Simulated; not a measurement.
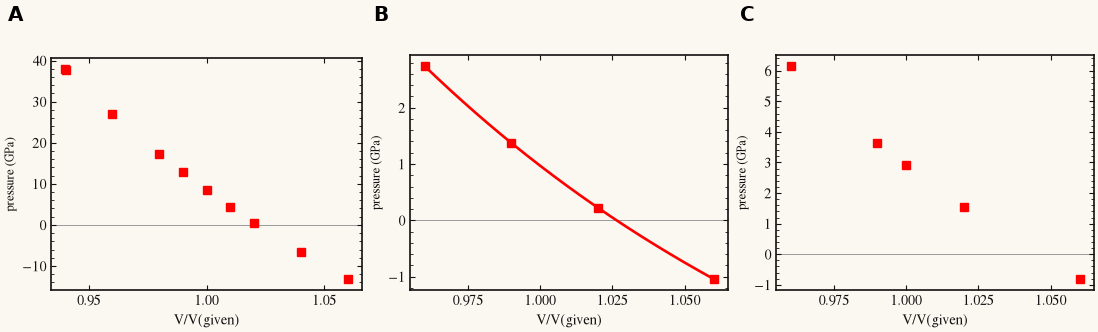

Each panel shows the pressure against V/V(given) for one of these solids: CdTe, P6_3mc (No. 186), 35.3 Å³/atom; Ge, P6_3/mmc (No. 194), 22.8 Å³/atom; WC, P-6m2 (No. 187), 10.3 Å³/atom.

Computed with an electronic-structure code: periodic Kohn-Sham DFT of a crystal at fixed atoms, scaled to the stated factor times the given cell; pressure positive in compression. Level: PBE.

> Match the panels to the solids.

A is WC (pressure from −13.2 GPa to 37.9 GPa); B is CdTe (pressure from −1.042 GPa to 2.741 GPa); C is Ge (pressure from −0.809 GPa to 6.155 GPa).

For CdTe, limits of the calculation: field gradient without spin-orbit coupling on heavy atoms; no spin-orbit coupling on heavy atoms; the atomic fractions, and in a volume scan the shape, are frozen while scaling, which makes layered, chain and framework solids too stiff.

For Ge, limits of the calculation: no gap: field gradients move with the k mesh; the atomic fractions, and in a volume scan the shape, are frozen while scaling, which makes layered, chain and framework solids too stiff.

For WC, limits of the calculation: field gradient without spin-orbit coupling on heavy atoms; no gap: field gradients move with the k mesh; no spin-orbit coupling on heavy atoms; the atomic fractions, and in a volume scan the shape, are frozen while scaling, which makes layered, chain and framework solids too stiff.

Timing: 19 timed runs behind this (inputs of 2 to 4 atoms) took 9 to 68 s of wall time each (median 23 s), on one thread of Arm Neoverse V1 or Intel Xeon 6975P-C (Granite Rapids). Launch command of the longest: `dft run input.yaml --threads 1 --pin off --max-ram 4096MiB --backend cpu --events-out ev --progress --plain --runs-dir out`. The hosts were shared with other jobs. The program was a development build.
